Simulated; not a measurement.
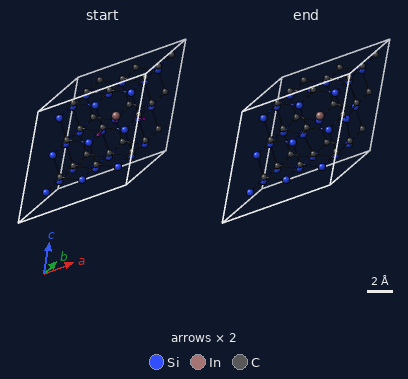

The structure of a defect cell of composition InSi27C26 (cell charge −1) before (left) and after (right) a relaxation, at one scale. The purple arrows give the displacements, magnified 2 times.

The picture is a ball-and-stick view of the cell of the calculation (origin shifted), seen slightly off an axis.

These are results of DFT, PBE, plane-wave PAW, default files, scalar-relativistic, not measurements. Settings: plane-wave cutoff 420 eV; k-point mesh 3 × 3 × 3; occupations fermi dirac; smearing width 0.01 eV; no spin polarisation; atoms relaxed in a fixed cell; force threshold 0.03 eV/Å; at most 40 steps.

What changed between the two?

The energy falls by 10.217 eV per cell of the calculation in 5 geometry steps. The largest force component goes from 9.4 to 0.018 eV/Å. The largest moves, 0.39 Å, are those of Si atoms. By element the largest moves are Si 0.39 Å, C 0.07 Å. In stays in place. The cell doesn't change. Near-neighbour distances that change, for instance: Si–Si 3.082 → 3.722 Å, In–Si 1.887 → 2.279 Å, Si–Si 3.082 → 2.771 Å, C–Si 1.887 → 1.839 Å. Bond angles that change, for instance: Si–C–Si 109.5° → 97.1°, C–Si–C 109.5° → 117.7°, C–Si–C 109.5° → 106.1°.

Limits of the set-up: the cell is charged, on a uniform background, and energies carry no finite-size correction.

The run behind this (54 atoms in its input) took 3.6 min on one thread of Arm Neoverse V2. Command: `dft run input.yaml --threads 1 --pin off --max-ram 3072MiB --backend cpu --events-out ev --progress --plain --runs-dir out`. The host was shared, and the program was a development build.
